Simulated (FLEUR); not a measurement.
# Si (I4_1/amd) in FLEUR: convergence with Gmax

Aim: find how far Gmax must go before the results for Si settle, at LDA. This setting moves, with any that are tied to it; all else stays.

All numbers are computed with FLEUR MaX-R8.1 (later development tree); they aren't measurements. Logs are shortened: lines on timing, memory, paths and dates and some standing lists are left out, and cuts for length are marked.

**1. The structure**

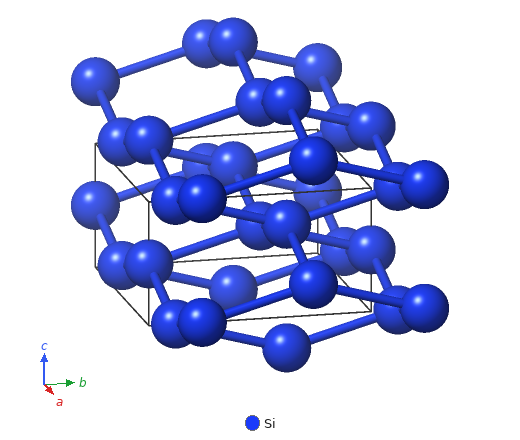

The structure, seen slightly off an axis (silicon blue).

This isn't the form of Si at room conditions, which is diamond.

**2. With Gmax 9**

The input, inp.xml:

```xml
<?xml version="1.0" encoding="UTF-8" standalone="no"?>
<fleurInput fleurInputVersion="0.39">
   <comment>
      Si                                                                                                  
   </comment>
   <calculationSetup>
      <cutoffs Kmax="4.6" Gmax="9.0" GmaxXC="9.0" numbands="0"/>
      <scfLoop itmax="60" minDistance="0.00001" maxIterBroyd="15" imix="Anderson" alpha="0.05" precondParam="0.0" spinf="2.0" sdNocoIR="T"/>
      <coreElectrons ctail="T" frcor="F" kcrel="0" coretail_lmax="0"/>
      <xcFunctional name="vwn" relativisticCorrections="F"/>
      <magnetism jspins="1"/>
      <soc l_soc="F" theta="0.0" phi="0.0" spav="F"/>
      <expertModes spex="0" secvar="F"/>
      <geometryOptimization l_f="T" forcealpha="1.0" forcemix="BFGS" epsdisp="0.0005" epsforce="0.0002"/>
      <ldaU l_linMix="F" mixParam="0.05" spinf="1.0"/>
   </calculationSetup>
   <cell>
      <bzIntegration valenceElectrons="24.0" mode="hist" fermiSmearingEnergy="0.00183747">
         <kPointListSelection listName="default-1"/>
         <!-- k-points included here -->
         <xi:include xmlns:xi="http://www.w3.org/2001/XInclude" href="kpts.xml"> </xi:include>
      </bzIntegration>
      <!-- symmetry operations included here -->
      <xi:include xmlns:xi="http://www.w3.org/2001/XInclude" href="sym.xml"> </xi:include>
      <bulkLattice scale="1.0">
         <bravaisMatrix>
            <row-1>   -4.4812441949665560     4.4812441949665560     2.5119475338206350</row-1>
            <row-2>    4.4812441949665560    -4.4812441949665560     2.5119475338206350</row-2>
            <row-3>    4.4812441949665560     4.4812441949665560    -2.5119475338206350</row-3>
         </bravaisMatrix>
      </bulkLattice>
   </cell>
   <atomSpecies>
      <species name="Silicon (Si)" element="Si" atomicNumber="14">
         <mtSphere radius="2.13" gridPoints="715" logIncrement="0.016"/>
         <atomicCutoffs lmax="9" lnonsphr="9"/>
         <electronConfig flipSpins="F">
            <coreConfig>(1s1/2)</coreConfig>
            <valenceConfig>(2s1/2) (2p1/2) (2p3/2) (3s1/2) (3p1/2) (3p3/2)</valenceConfig>
            <stateOccupation state="(3p1/2)" spinUp="0.333333" spinDown="0.333333"/>
            <stateOccupation state="(3p3/2)" spinUp="0.666667" spinDown="0.666667"/>
         </electronConfig>
         <energyParameters s="3" p="3" d="3" f="4"/>
         <lo type="SCLO" l="0" n="2" eDeriv="0"/>
         <lo type="SCLO" l="1" n="2" eDeriv="0"/>
         <lo type="SCLO" l="2" n="3" eDeriv="2"/>
         <lo type="SCLO" l="3" n="4" eDeriv="2"/>
      </species>
   </atomSpecies>
   <atomGroups>
      <atomGroup species="Silicon (Si)">
         <relPos label="                   1">-3.000/8.000 3.000/8.000 -1.000/4.000</relPos>
         <relPos label="                   2">3.000/8.000 -3.000/8.000 1.000/4.000</relPos>
         <force calculate="T" relaxXYZ="TTT"/>
      </atomGroup>
   </atomGroups>
   <output dos="F" band="F" slice="F">
      <checks vchk="F" cdinf="F"/>
      <bandDOS minEnergy="-.5*Htr" maxEnergy="0.5*Htr" sigma="0.015" storeEVData="T"/>
      <vacuumDOS vacdos="F" integ="F" star="F" nstars="0" locx1="0.0" locy1="0.0" locx2="0.0" locy2="0.0" nstm="0" tworkf="0.0"/>
      <unfoldingBand unfoldBand="F" supercellX="1" supercellY="1" supercellZ="1"/>
      <plotting iplot="0" polar="F">
         <plot TwoD="T" vec1="  1.0  0.0  0.0" vec2="  0.0  1.0  0.0" vec3="  0.0  0.0  1.0" zero="  0.0  0.0  0.0" file="plot"/>
      </plotting>
      <chargeDensitySlicing numkpt="0" minEigenval="0.0" maxEigenval="0.0" nnne="0" pallst="F"/>
      <specialOutput eonly="F"/>
      <moessbauerParams electricFieldGradient="T" isomerShift="T" coreHyperfine="T" valenceHyperfine="T"/>
      <magneticCircularDichroism mcd="F" energyLo="-10.0" energyUp="0.0"/>
   </output>
  <!-- We include the file relax.xml here to enable relaxations (see documentation) -->
  <xi:include xmlns:xi="http://www.w3.org/2001/XInclude" href="relax.xml"> <xi:fallback/> </xi:include>
</fleurInput>
```

The input, crystal.txt:

```
Si
&input cartesian=F /
-2.3713723045  2.3713723045  1.3292653899
2.3713723045  -2.3713723045  1.3292653899
2.3713723045  2.3713723045  -1.3292653899
1.8897261246
1.0 1.0 1.0

2
14 0.5000000000  0.5000000000  0.0000000000
14 0.2500000000  0.7500000000  0.5000000000

&kpt div1=9 div2=9 div3=9 gamma=T /
```

Potentials or basis: all-electron, FLAPW.

On the command line:

```sh
inpgen -f crystal.txt -profile fastHighL
# inp.xml edited to the form shown
fleur_MPI
```

It took 49 s on 1 thread of Arm Neoverse V2, shared host; peak memory 0.05 GiB.

What came out:

* Free energy: -15730.2278 eV
* Band gap on the k mesh: none (metal or under the smearing width)
* Valence electrons inside the program's atomic spheres: Si 10.08 (radii Si 2.13 bohr)

**3. With Gmax 10.3**

inp.xml, as its differences from that of step 2:

```diff
@@ -6,3 +6,3 @@
    <calculationSetup>
-      <cutoffs Kmax="4.6" Gmax="9.0" GmaxXC="9.0" numbands="0"/>
+      <cutoffs Kmax="4.6" Gmax="10.3" GmaxXC="10.3" numbands="0"/>
       <scfLoop itmax="60" minDistance="0.00001" maxIterBroyd="15" imix="Anderson" alpha="0.05" precondParam="0.0" spinf="2.0" sdNocoIR="T"/>
```

crystal.txt is that of step 2.

Potentials or basis: all-electron, FLAPW.

On the command line:

```sh
inpgen -f crystal.txt -profile fastHighL
# inp.xml edited to the form shown
fleur_MPI
```

It took 50 s on 1 thread of Arm Neoverse V2, shared host; peak memory 0.05 GiB.

What came out:

| Property | Result |
| --- | --- |
| Free energy | -15730.2288 eV |
| Band gap on the k mesh | none (metal or under the smearing width) |
| Valence electrons inside the program's atomic spheres | Si 10.08 (radii Si 2.13 bohr) |

**4. With Gmax 11.7**

inp.xml, as its differences from that of step 3:

```diff
@@ -6,3 +6,3 @@
    <calculationSetup>
-      <cutoffs Kmax="4.6" Gmax="10.3" GmaxXC="10.3" numbands="0"/>
+      <cutoffs Kmax="4.6" Gmax="11.7" GmaxXC="11.7" numbands="0"/>
       <scfLoop itmax="60" minDistance="0.00001" maxIterBroyd="15" imix="Anderson" alpha="0.05" precondParam="0.0" spinf="2.0" sdNocoIR="T"/>
```

crystal.txt is that of step 3.

On the command line:

```sh
inpgen -f crystal.txt -profile fastHighL
# inp.xml edited to the form shown
fleur_MPI
```

Wall time 50 s (1 thread of Arm Neoverse V2, shared host); peak memory 0.05 GiB.

Results:

* Free energy: -15730.2285 eV
* Band gap on the k mesh: none (metal or under the smearing width)
* Valence electrons inside the program's atomic spheres: Si 10.08 (radii Si 2.13 bohr)

**5. With Gmax 13.5**

inp.xml, as its differences from that of step 4:

```diff
@@ -6,3 +6,3 @@
    <calculationSetup>
-      <cutoffs Kmax="4.6" Gmax="11.7" GmaxXC="11.7" numbands="0"/>
+      <cutoffs Kmax="4.6" Gmax="13.5" GmaxXC="13.5" numbands="0"/>
       <scfLoop itmax="60" minDistance="0.00001" maxIterBroyd="15" imix="Anderson" alpha="0.05" precondParam="0.0" spinf="2.0" sdNocoIR="T"/>
```

crystal.txt is that of step 4.

On the command line:

```sh
inpgen -f crystal.txt -profile fastHighL
# inp.xml edited to the form shown
fleur_MPI
```

Run time: 51 s. Hardware: 1 thread of Arm Neoverse V2, shared host; peak memory 0.05 GiB.

Results:

```yaml
Free_energy: -15730.2286 eV
Band_gap_on_the_k_mesh: none (metal or under the smearing width)
Valence_electrons_inside_the_program's_atomic_spheres: Si 10.08 (radii Si 2.13 bohr)
```

**6. With Gmax 15.8**

inp.xml, as its differences from that of step 5:

```diff
@@ -6,3 +6,3 @@
    <calculationSetup>
-      <cutoffs Kmax="4.6" Gmax="13.5" GmaxXC="13.5" numbands="0"/>
+      <cutoffs Kmax="4.6" Gmax="15.8" GmaxXC="15.8" numbands="0"/>
       <scfLoop itmax="60" minDistance="0.00001" maxIterBroyd="15" imix="Anderson" alpha="0.05" precondParam="0.0" spinf="2.0" sdNocoIR="T"/>
```

crystal.txt is that of step 5.

Potentials or basis: all-electron, FLAPW.

On the command line:

```sh
inpgen -f crystal.txt -profile fastHighL
# inp.xml edited to the form shown
fleur_MPI
```

Run time: 54 s. Hardware: 1 thread of Arm Neoverse V2, shared host; peak memory 0.06 GiB.

Results:

- Free energy: -15730.2286 eV
- Band gap on the k mesh: none (metal or under the smearing width)
- Valence electrons inside the program's atomic spheres: Si 10.08 (radii Si 2.13 bohr)

**7. With Gmax 18**

inp.xml, as its differences from that of step 6:

```diff
@@ -6,3 +6,3 @@
    <calculationSetup>
-      <cutoffs Kmax="4.6" Gmax="15.8" GmaxXC="15.8" numbands="0"/>
+      <cutoffs Kmax="4.6" Gmax="18.0" GmaxXC="18.0" numbands="0"/>
       <scfLoop itmax="60" minDistance="0.00001" maxIterBroyd="15" imix="Anderson" alpha="0.05" precondParam="0.0" spinf="2.0" sdNocoIR="T"/>
```

crystal.txt is that of step 6.

On the command line:

```sh
inpgen -f crystal.txt -profile fastHighL
# inp.xml edited to the form shown
fleur_MPI
```

Run time: 55 s. Hardware: 1 thread of Arm Neoverse V2, shared host; peak memory 0.06 GiB.

What came out:

```
Free energy                                           : -15730.2286 eV
Band gap on the k mesh                                : none (metal or under the smearing width)
Valence electrons inside the program's atomic spheres : Si 10.08 (radii Si 2.13 bohr)
```

**8. With Gmax 22.5**

inp.xml, as its differences from that of step 7:

```diff
@@ -6,3 +6,3 @@
    <calculationSetup>
-      <cutoffs Kmax="4.6" Gmax="18.0" GmaxXC="18.0" numbands="0"/>
+      <cutoffs Kmax="4.6" Gmax="22.5" GmaxXC="22.5" numbands="0"/>
       <scfLoop itmax="60" minDistance="0.00001" maxIterBroyd="15" imix="Anderson" alpha="0.05" precondParam="0.0" spinf="2.0" sdNocoIR="T"/>
```

crystal.txt is that of step 7.

Potentials or basis: all-electron, FLAPW.

On the command line:

```sh
inpgen -f crystal.txt -profile fastHighL
# inp.xml edited to the form shown
fleur_MPI
```

The program printed:

```text
Welcome to FLEUR        (www.flapw.de)
      MaX-Release 8.1          (www.max-centre.eu)

 ========== k-point set info ==========
 Selected k-point list: default-1
 k-point list type: mesh
 9 x 9 x 9
 Number of k points: 75

 ------------Calculation Setup---------------------------
 Number of MPI-tasks      :            1
 Number of PE/node        :            1
 Number of OMP-threads    :            1
 Most efficient MPI parallelization for:
           1           3           5          15          25          75
 Additional eigenvalue parallelization possible
 Number of basis functions:          400
 Approximate size of matrices (H+S) per k-point:         0.002 GB
 --------------------------------------------------------
 Iteration:     1   Distance:       5.51911109 me/bohr^3
 Iteration:     2   Distance:       5.22476935 me/bohr^3
 Iteration:     3   Distance:       0.87922292 me/bohr^3
 Iteration:     4   Distance:       0.40791105 me/bohr^3
 Iteration:     5   Distance:       0.10077253 me/bohr^3
 Iteration:     6   Distance:       0.01145486 me/bohr^3
 Iteration:     7   Distance:       0.00919738 me/bohr^3
 Iteration:     8   Distance:       0.00068283 me/bohr^3
 Iteration:     9   Distance:       0.00017657 me/bohr^3
 Iteration:    10   Distance:       0.00002639 me/bohr^3
 Iteration:    11   Distance:       0.00000379 me/bohr^3

 ********************************************************************
 Run finished successfully
 Stop message:
   Structural relaxation: Done
 ********************************************************************
```

out.xml (last iteration):

```text
<iteration numberForCurrentRun="   12" overallNumber="   12">
         <energyParameters units="Htr">
            <atomicEP atomType="1" spin="1" branch="3s" branchLowest="-4.55" branchHighest="1.22" value="0.0032161145"/>
            <atomicEP atomType="1" spin="1" branch="3p" branchLowest="-2.96" branchHighest="1.68" value="0.1889945142"/>
            <atomicEP atomType="1" spin="1" branch="3d" branchLowest="-9.99" branchHighest="2.08" value="0.3840647585"/>
            <atomicEP atomType="1" spin="1" branch="4f" branchLowest="-9.99" branchHighest="4.27" value="0.5520910995"/>
            <loAtomicEP atomType="1" spin="1" branch="2s" branchLowest="-64.80" branchHighest="-4.55" value="-4.5471290022"/>
            <loAtomicEP atomType="1" spin="1" branch="2p" branchLowest="-9.99" branchHighest="-2.96" value="-2.9615238188"/>
            <loAtomicEP atomType="1" spin="1" branch="3d" branchLowest="-9.99" branchHighest="2.08" value="0.3840641163"/>
            <loAtomicEP atomType="1" spin="1" branch="4f" branchLowest="-9.99" branchHighest="4.27" value="0.5520939098"/>
         </energyParameters>
         <eigenvalues>
            <eigenvaluesAt spin="1" ikpt="1" k_x="0.00000000" k_y="0.00000000" k_z="0.00000000">
                      -4.5472129237       -4.5470601030       -2.9621363995       -2.9621183427       -2.9613303806
                      -2.9613303806       -2.9607831248       -2.9607831248       -0.1550962732        0.2652682249
                       0.2652682249        0.2882542533        0.4132348526        0.6302789975        0.6852082212
                       0.6866570056        0.6866570056        0.7313954865        0.7450357806
            </eigenvaluesAt>
            <eigenvaluesAt spin="1" ikpt="2" k_x="0.00000000" k_y="0.00000000" k_z="0.11111111">
                      -4.5472083143       -4.5470647000       -2.9621371179       -2.9621208610       -2.9613146388
                      -2.9613119294       -2.9608002149       -2.9607984554       -0.1493123549        0.1978173401
                       0.2704706144        0.3320326012        0.4513741251        0.5809031057        0.6548563902
                       0.6788267163        0.7016087329        0.7306682136        0.7669611647
            </eigenvaluesAt>
            <eigenvaluesAt spin="1" ikpt="3" k_x="0.00000000" k_y="0.00000000" k_z="0.22222222">
                      -4.5471949287       -4.5470779027       -2.9621385511       -2.9621267471       -2.9612675466
                      -2.9612597240       -2.9608482910       -2.9608427541       -0.1319953796        0.1198766234
                       0.2860574194        0.3620974707        0.5126663002        0.5411764828        0.5961125267
                       0.6657892207        0.6838081200        0.7210976918        0.7692273324
            </eigenvaluesAt>
            <eigenvaluesAt spin="1" ikpt="4" k_x="0.00000000" k_y="0.00000000" k_z="0.33333333">
                      -4.5471745898       -4.5470981786       -2.9621403664       -2.9621337702       -2.9611960189
                      -2.9611825697       -2.9609226192       -2.9609115975       -0.1032522709        0.0490093347
                       0.3119594660        0.3931908832        0.4492664548        0.5354398045        0.6402532409
                       0.6546445716        0.6647529800        0.7095941814        0.7608795702
            </eigenvaluesAt>
         </eigenvalues>
         <bandgap value="0.0104063312" units="eV"/>
         <sumValenceSingleParticleEnergies value="-52.5041240262" units="Htr"/>
         <FermiEnergy value="0.3553670164" units="Htr"/>
         <valenceDensity>
            <mtCharges spin="1">
               <mtCharge atomType="1" total="10.0757993" s="2.9235537" p="7.0260241" d="0.1162252" f="0.0089008"/>
            </mtCharges>
            <spinDependentCharge spin="1" total="24.0000000" interstitial="3.8484014" mtSpheres="20.1515986"/>
            <totalCharge value="24.0000000000"/>
         </valenceDensity>
         <coreStates atomType="     1" atomicNumber=" 14" spin="1" kinEnergy="    184.4249682046" eigValSum="   -129.5967640146" lostElectrons=" 0.000000">
            <state n="1" l="0" j="0.5" energy="-64.7983820073" weight="1.0000000000"/>
         </coreStates>
         <allElectronCharges>
            <spinDependentCharge spin="1" total="28.0000000" interstitial="3.8484014" mtSpheres="24.1515986"/>
            <totalCharge value="28.0000000002"/>
         </allElectronCharges>
         <moessbauerParams unitsHFF="kG" unitsIS="e/bohr^3" unitsEFG="Htr/bohr^2">
            <coreIsomerShift atomType="1" isTotal="1759.21613">
               <shell n="1" l="0" isomerShift="1759.21613"/>
            </coreIsomerShift>
            <isomerShift atomType="1" nucleusRadius="0.0000718" averageDensity="1892.20798"/>
            <electricFieldGradient atomType="1" VXX="-0.10606" VYY="-0.10606" VZZ="0.21213" asymParam="0.00000">
            </electricFieldGradient>
         </moessbauerParams>
         <totalEnergy                                    value="     -578.0750340883" units="Htr">
            <sumOfEigenvalues                            value="     -311.6976520555">
               <coreElectrons value="-259.1935280293"/>
               <valenceElectrons value="-52.5041240262"/>
            </sumOfEigenvalues>
            <densityCoulombPotentialIntegral value="-838.2259478865"/>
            <densityEffectivePotentialIntegral value="-890.7252776755"/>
            <chargeDenXCDenIntegral value="-39.7394494370"/>
            <FockExchangeEnergyValence value="0.0000000000"/>
            <FockExchangeEnergyCore value="0.0000000000"/>
            <atomTypeDependentContributions atomType="1">
               <electronNucleiInteractionDifferentMTs value="682.4921912477"/>
               <MadelungTerm value="-15.7580450803"/>
            </atomTypeDependentContributions>
            <tkbTimesEntropy value="0.0002035323"/>
            <freeEnergy value="-578.0752376206"/>
            <extrapolationTo0K value="-578.0751358544"/>
         </totalEnergy>
         <totalForcesOnRepresentativeAtoms units="Htr/bohr">
            <forceTotal atomType="1" x="2.240622" y="-4.481244" z="0.627987" F_x="0.00000000" F_y="0.00000000" F_z="0.00000000"/>
         </totalForcesOnRepresentativeAtoms>
      </iteration>
```

Run time: 57 s. Hardware: 1 thread of Arm Neoverse V2, shared host; peak memory 0.09 GiB.

What came out:

```
Free energy                                           : -15730.2286 eV
Band gap on the k mesh                                : none (metal or under the smearing width)
Valence electrons inside the program's atomic spheres : Si 10.08 (radii Si 2.13 bohr)
```

**9. The series at a glance**

```tsv
Gmax	energy less the tightest run, at zero smearing (meV/atom)	SCF cycles	CPU time (s)	peak memory (GiB)
9	0.36	12	49	0.05
10.3	-0.10	12	50	0.05
11.7	0.03	12	50	0.05
13.5	-0.01	12	51	0.05
15.8	0.00	12	54	0.06
18	0.00	12	55	0.06
22.5	0.00	12	57	0.09
```

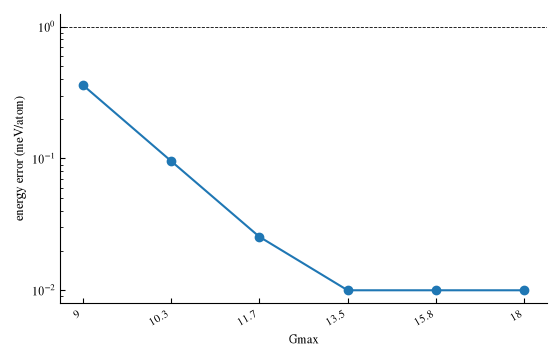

Size of the energy error against the tightest run, which is left out; errors under 0.01 meV/atom are drawn at 0.01, and the dashed line marks 1 meV/atom.

Against the tightest run, the energy stays within 1 meV/atom from 9 on. The tightest run that finished is the yardstick and may itself not be fully converged.
